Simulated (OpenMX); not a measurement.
## SiO2: 7 runs along one coordinate

System: SiO2 (I4/mmm, 12 atoms in the cell).
Method: Kohn-Sham DFT of a periodic cell, PBE, OpenMX 2013 PBE set, no spin polarisation (OpenMX 3.8.5).

The 7 runs differ only in the geometry, by an even scaling of the cell at fixed fractional positions. The structure derives from a Materials Project entry.

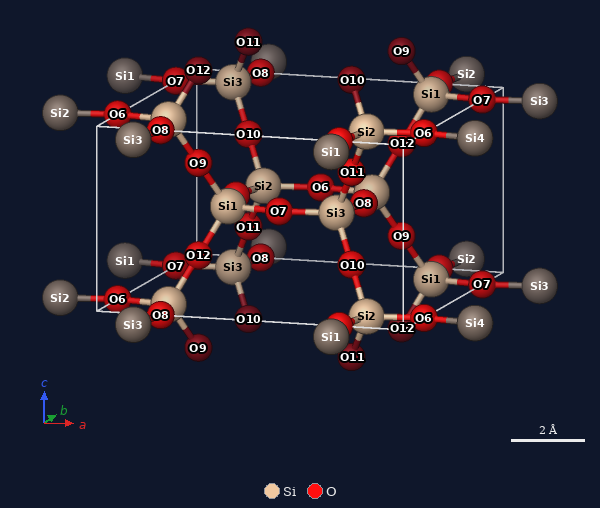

Figure 1. The structure of run 4 (ball-and-stick view of the cell 2 times as large as that of the calculation, set on its symmetry axes, seen slightly off an axis; neighbours outside the cell are drawn fainter; atoms are numbered from 1 in the order of the input). An atom can appear more than once, as a periodic image.

**Input of run 4**
```
System.CurrrentDirectory             ./
System.Name                          SiO2
DATA.PATH                            ./DFT_DATA13
level.of.stdout                      1
level.of.fileout                     0
Species.Number                       2
<Definition.of.Atomic.Species
  Si  Si7.0-s2p1d1           Si_PBE13
  O   O6.0-s2p2              O_PBE13
Definition.of.Atomic.Species>

Atoms.Number                         12
Atoms.SpeciesAndCoordinates.Unit     FRAC
<Atoms.SpeciesAndCoordinates
    1  Si    0.8231114200    0.8231114200    0.6462228400   2.000  2.000
    2  Si    0.1768885800    0.8231114200    0.0000000000   2.000  2.000
    3  Si    0.8231114200    0.1768885800    0.0000000000   2.000  2.000
    4  Si    0.1768885800    0.1768885800    0.3537771600   2.000  2.000
    5  O     0.0000000000    0.7914513400    0.7914513400   3.000  3.000
    6  O     0.2085486600    0.0000000000    0.2085486600   3.000  3.000
    7  O     0.7914513400    0.0000000000    0.7914513400   3.000  3.000
    8  O     0.0000000000    0.2085486600    0.2085486600   3.000  3.000
    9  O     0.0000000000    0.0000000000    0.5000000000   3.000  3.000
   10  O     0.5000000000    0.0000000000    0.0000000000   3.000  3.000
   11  O     0.0000000000    0.5000000000    0.0000000000   3.000  3.000
   12  O     0.5000000000    0.5000000000    0.5000000000   3.000  3.000
Atoms.SpeciesAndCoordinates>

Atoms.UnitVectors.Unit               Ang
<Atoms.UnitVectors
    -4.4720405200    4.4720405200    2.6117703500
     4.4720405200   -4.4720405200    2.6117703500
     4.4720405200    4.4720405200   -2.6117703500
Atoms.UnitVectors>

scf.XcType                           GGA-PBE
scf.SpinPolarization                 off
scf.ElectronicTemperature            580.226
scf.energycutoff                     400.0
scf.maxIter                          100
scf.EigenvalueSolver                 band
scf.Kgrid                            7 7 7
scf.Mixing.Type                      rmm-diisk
scf.Init.Mixing.Weight               0.05
scf.Min.Mixing.Weight                0.001
scf.Max.Mixing.Weight                0.3
scf.Mixing.History                   25
scf.Mixing.StartPulay                8
scf.criterion                        1.0e-8
scf.stress.tensor                    on
MD.Type                              nomd
Band.dispersion                      on
Band.Nkpath                          9
<Band.kpath
   12   0.000000  0.000000  0.000000    0.000000  0.000000  0.500000  G X
   12   0.000000  0.000000  0.500000   -0.500000  0.500000  0.500000  X M
   18  -0.500000  0.500000  0.500000    0.000000  0.000000  0.000000  M G
   20   0.000000  0.000000  0.000000    0.335270  0.335270 -0.335270  G Z
   13   0.335270  0.335270 -0.335270    0.250000  0.250000  0.250000  Z P
    9   0.250000  0.250000  0.250000    0.000000  0.500000  0.000000  P N
   10   0.000000  0.500000  0.000000   -0.335270  0.664730  0.335270  N Z1
   10  -0.335270  0.664730  0.335270   -0.500000  0.500000  0.500000  Z1 M
   15   0.000000  0.000000  0.500000    0.250000  0.250000  0.250000  X P
Band.kpath>
```

Command:
```bash
openmx SiO2.dat -nt 1 > SiO2.std
```

Run 5 has the same physical settings and fractional positions; its lattice vectors (Å) are:
```
  -4.501658    4.501658    2.629067
   4.501658   -4.501658    2.629067
   4.501658    4.501658   -2.629067
```

**Results, with one run withheld**

| run | volume per atom (Å³) | free energy per atom, from the lowest run given (meV) | gap on the mesh (eV) |
| --- | --- | --- | --- |
| 1 | 16.366 | 106.22 | 6.67 |
| 2 | 16.715 | 69.57 | 6.57 |
| 3 | 17.063 | 41.48 | 6.45 |
| 4 | 17.411 | 21.16 | 6.32 |
| 5 | 17.759 | ? | ? |
| 6 | 18.108 | 1.04 | 5.98 |
| 7 | 18.456 | 0.00 | 5.79 |

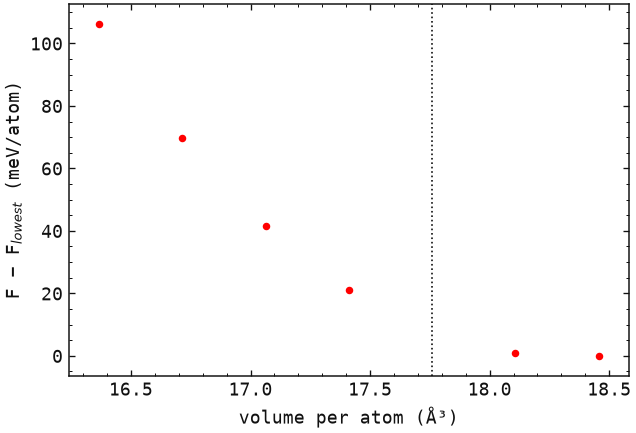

Figure 2. Free energy per atom of the runs given; the dotted line marks run 5.

Fit the runs given and predict run 5.

A cubic polynomial in V^(−2/3) (the Birch–Murnaghan form), fitted to the 6 runs given, misses them by at most 0.02 meV per atom. With x = V^(−2/3) − 0.14934 Å⁻², it reads F = 25.382 + 9198.9 x + 8.2288e+05 x² − 3.2273e+05 x³ (meV per atom). At run 5 it gives 7.90 meV per atom, and the run itself gives 7.90. The fit has its minimum at 18.344 Å³ per atom, where V d²F/dV² gives 133 GPa. Cell shape and fractional positions are held, so this is the stiffness under even scaling; the relaxed bulk modulus wasn't computed. The gap on the mesh goes, without turning, from 6.67 eV in run 1 to 5.79 eV in run 7; run 5 has 6.16 eV. These are gaps of this functional on this mesh, which can miss the band edges; they aren't the measured gap.

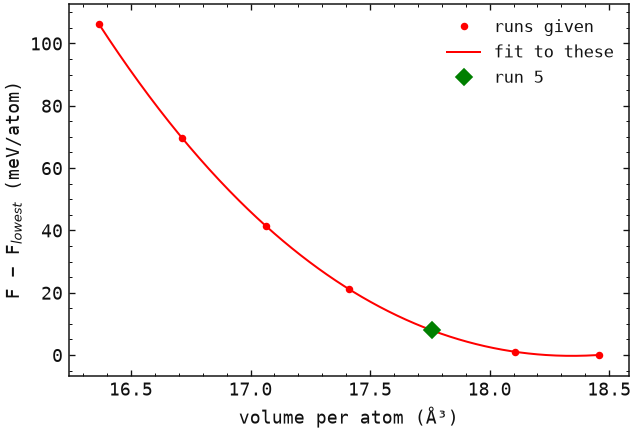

Figure 3. The fit and the withheld run.

**Some lines of the output (run 5)**
```
[...]
  Cell_Volume =   1438.146463085055 (Bohr^3)
        Total energy (Hartree) at MD = 1
   kloop=0
   kloop=1
   kloop=171
```

Notes: With a small basis of atomic orbitals these values can differ much from converged plane-wave results.

Wall-clock times with 12 atoms in the input: PBE single point (6 runs), 2.7 to 2.8 min each; PBE band structure, 3 min. They ran on one thread of Arm Neoverse V1. The times give a sense of scale, and aren't a controlled comparison. The hosts were shared with other jobs, which can slow a run.
